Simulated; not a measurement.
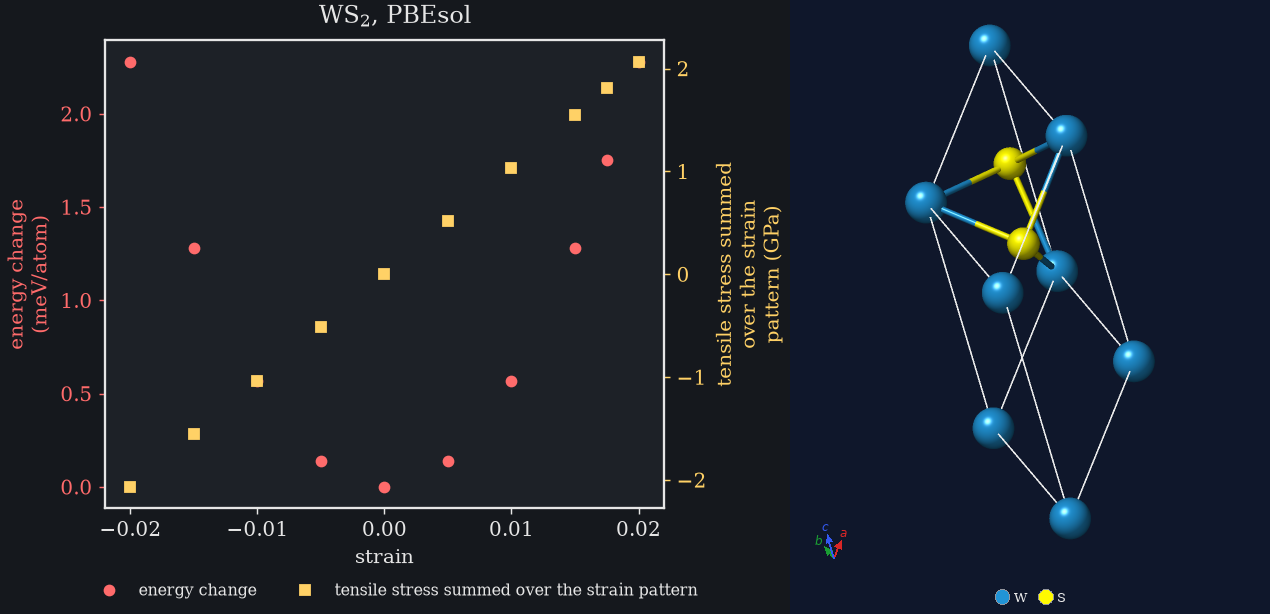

**Figure.** Energy change and tensile stress summed over the strain pattern against strain for WS₂, space group R3m (No. 160). The cell is drawn beside the plot.

The points at strain −0.015, −0.005, 0.01 and 0.02 follow from computed ones by symmetry.

The energy change is 2.28 meV/atom at strain −0.0200 and 2.28 meV/atom at 0.0200; the lowest computed point is at strain 0.0000 (0.00 meV/atom), in a single well. The tensile stress summed over the strain pattern rises from −2.068 GPa at strain −0.0200 to 2.068 GPa at 0.0200, and changes sign near 0.0000.

Method: homogeneous strain of a crystal along one Voigt pattern with engineering shear, fractional coordinates fixed, by plane-wave density functional theory with PAW datasets, free energies less that of the undisturbed cell; scalar-relativistic. Level: PBEsol, no spin polarisation.

| setting | value |
| --- | --- |
| wave cutoff | 420 eV |
| k mesh | 12×12×12 |
| occupations | Gaussian |
| smearing width | 0.05 eV |
| k shift | (0, 0, 0) (mesh steps) |
| start | as given |
| strain pattern | (0, 0, 0, 0, 0, 1) (xx yy zz yz xz xy with engineering shear) |

Starting cell:
```yaml
crystal:
  lattice:
    - [1.57900, 0.91164, 6.16333]
    - [-1.57900, 0.91164, 6.16333]
    - [0.00000, -1.82327, 6.16333]
  atoms:
    - { symbol: W, position: [0.00000, 0.00000, 0.00000] }
    - { symbol: S, position: [0.75030, 0.75030, 0.75030] }
    - { symbol: S, position: [0.58100, 0.58100, 0.58100] }
```

Limits of the calculation: reference crystal is not relaxed.

Time and hardware: 6 of the runs behind this (PBEsol single point; inputs of 3 atoms) needed 19 s to 2 min of wall time each (median 88 s), on one thread of Arm Neoverse V2. Launch command: `dft run input.yaml --threads 1 --pin off --max-ram 2560MiB --backend cpu --events-out ev --progress --plain --runs-dir out`. The hosts were shared with other jobs. The program was a development build.
